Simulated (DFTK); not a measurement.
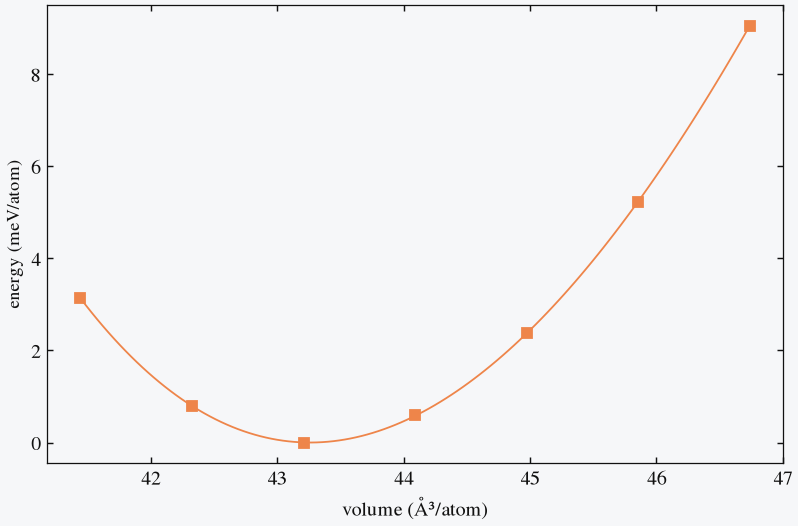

The figure shows the energy against volume.

How it was computed, with DFTK 0.8.2: plane-wave DFT, no spin polarisation; energies at scaled volumes of the given cell, shape and fractions fixed, counted from the fit's minimum, third-order Birch-Murnaghan fit. Level: PBEsol.

For which of these solids was it computed?
A. Hf, P6_3/mmc (No. 194)
B. KI, Fm-3m (No. 225)
C. BAs, F-43m (No. 216)

Answer. B, KI: energy from 0.00 meV/atom to 9.05 meV/atom, V0 43.26 Å³/atom, B0 12.1 GPa. The others give: Hf, energy from 0.09 meV/atom to 50.46 meV/atom, V0 21.86 Å³/atom, B0 114 GPa; BAs, energy from 0.31 meV/atom to 34.04 meV/atom, V0 13.8 Å³/atom, B0 135 GPa.

For Hf, limits of the calculation: coarse k mesh; the atomic fractions, and in a volume scan the shape, are frozen while scaling, which makes layered, chain and framework solids too stiff.

Cost: 3 timed runs behind this (PBEsol equation of state; inputs of 2 atoms) took 4.7 to 6.8 min of wall time each, on one thread of Intel Xeon Platinum 8488C (Sapphire Rapids). Launch command: `julia --threads=1 run.jl`. The hosts were shared with other jobs, which can slow a run.
